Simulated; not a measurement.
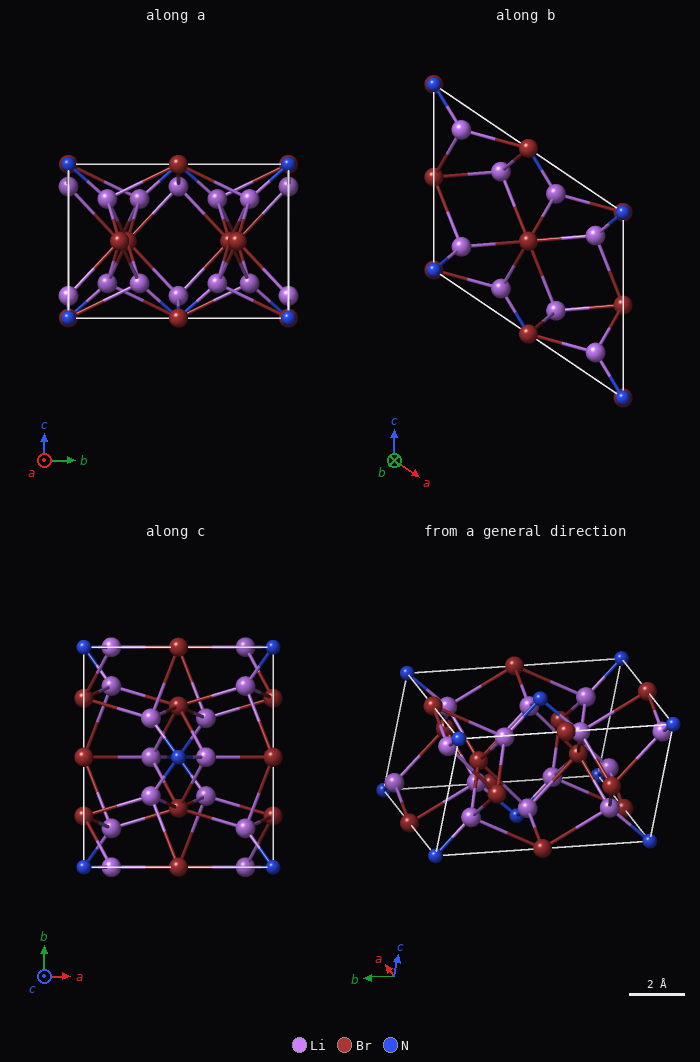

The crystal in a ball-and-stick representation, seen along the a axis, along the b axis, along the c axis and from a general direction. Lines trace the edges of the conventional unit cell.

The box has a = 8.39 Å, b = 8.08 Å, c = 6.82 Å, α = 90.00°, β = 124.06°, γ = 90.00°.

Read off the composition.

Answer. Li₆Br₃N. The cell holds 12 Li, 6 Br, 2 N, counting shared atoms by their share.

State the lattice type.

Answer. Base-centred monoclinic.

Which of the 230 space groups is it?

Answer. C2/m (No. 12), with Li on 4i, Li on 8j, Br on 4h, Br on 2b and N on 2a.

To which atoms is each Br bonded?

Answer. Six Li at about 2.6 to 2.9 Å.

Does the bonding give isolated units, chains, sheets or a framework?

Answer. The bonds build a three-dimensional framework.

The structure comes from a structure listed in the Materials Project. Earlier steps of the study, as a rule a relaxation of our own, may have changed the cell and positions, so they can lie some per cent off the listed ones. It went into a calculation with the program.

Time and hardware: the PBEsol single point behind this (10 atoms in its input) took 6.7 s (wall time) on one thread of Arm Neoverse V2, with a peak memory of 0.44 GiB. The host was shared, so the time is rough. The program was a development build.
